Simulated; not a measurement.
System: WO$_{3}$.

```
CELL_PARAMETERS angstrom
5.32435 0.00000 0.00000
0.00000 5.32435 0.00000
0.00000 0.00000 3.99957
ATOMIC_POSITIONS crystal
W 0.00000 0.50000 0.07149
W 0.50000 0.00000 0.92851
O 0.00000 0.50000 0.50893
O 0.50000 0.00000 0.49107
O 0.25000 0.25000 0.00000
O 0.75000 0.25000 0.00000
O 0.75000 0.75000 0.00000
O 0.25000 0.75000 0.00000
```

Space group P4/nmm.

Computed with Kohn-Sham DFT of a periodic cell, RPBE with D4, built-in PAW.

Question: What will maps of the valence pseudo-density and electron localisation function show?

Answer: W–O (1.75 Å): the density is about 1.7 e/Å³ at the midpoint; the ELF peaks at about 0.75 in the valence shell of O, 0.5 Å from its nucleus, and drops to about 0.30 between the two atoms.

Question: Does the calculation give a band gap?

Answer: It is gapped, with a Kohn–Sham gap of 0.66 eV at the computed k-points, an upper bound to the gap of this method.

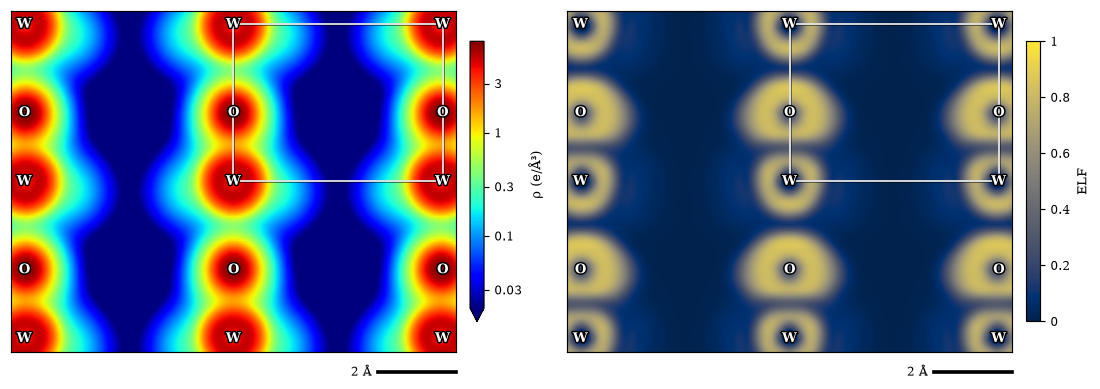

Computed valence pseudo-density and electron localisation function on the (010) plane of the conventional cell, in this order. 

Core electrons are frozen (PAW), and the valence fields are smoothed inside the atomic spheres.

Time and hardware: a run of the RPBE+D4 cell relaxation behind this (8 atoms in its input) took 20 s on 4 threads of Arm Neoverse V1, with a peak memory of 0.48 GiB. Launch command: `dft run input.yaml --threads 4 --pin off --max-ram 11264MiB --backend cpu --events-out ev --progress --plain --runs-dir out`. The host was shared, so the time is rough. The program was a development build.
